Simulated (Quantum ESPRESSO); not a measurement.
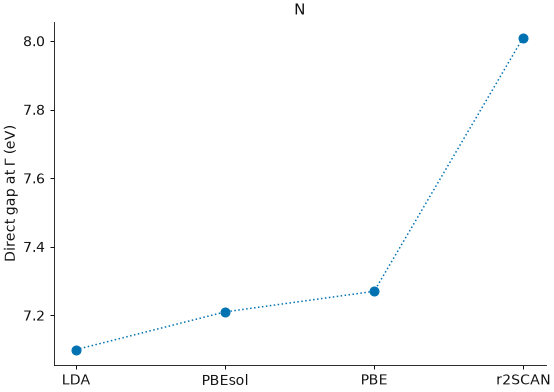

Direct gap at Γ, by several methods on one cell of N, space group Pa-3, 8 atoms in the cell; cubic a = 5.561 Å. All runs are without spin-orbit coupling and carry no moments. In some of the methods the smallest gap is indirect or lies off these points.

How do the methods rank at Γ?

Answer. From low to high: LDA 7.10, PBEsol 7.21, PBE 7.27, r2SCAN 8.01 eV. Too close to rank are PBEsol against PBE (different potentials and cutoffs).

| method | program | Γ (eV) |
| --- | --- | --- |
| LDA | Quantum ESPRESSO | 7.10 |
| PBEsol | Quantum ESPRESSO | 7.21 |
| PBE | Quantum ESPRESSO | 7.27 |
| r2SCAN | Quantum ESPRESSO | 8.01 |

Settings. LDA: GBRV 1.5 LDA, 5×5×5 k mesh, 612 eV cutoff, Fermi-Dirac smearing of 0.05 eV (Quantum ESPRESSO). PBEsol: GBRV 1.5 PBEsol, 5×5×5 k mesh, 612 eV cutoff, Fermi-Dirac smearing of 0.05 eV (Quantum ESPRESSO). PBE: SSSP 1.3 efficiency PBE, 5×5×5 k mesh, 816 eV cutoff, Fermi-Dirac smearing of 0.05 eV (Quantum ESPRESSO 7.5). r2SCAN: SG15 PBE 1.2, 5×5×5 k mesh, 1197 eV cutoff, Fermi-Dirac smearing of 0.05 eV (Quantum ESPRESSO 7.5).

LDA, GGA and most meta-GGA functionals understate gaps. r2SCAN: the potentials were made for another functional. Over all k points computed the smallest gap is 7.07 eV in LDA, from the valence top at a point off the named ones to the conduction bottom at Γ, and such a mesh can miss a smaller one.

Wall times with 8 atoms in the input: PBEsol single point, 11 s; LDA single point, 11 s; PBE single point, 26 s; r2SCAN band structure, 19 min. They ran on 2 MPI ranks of Intel Xeon 6975P-C (Granite Rapids). Each time covers all that its run computed. The hosts were shared with other jobs, which can slow a run.
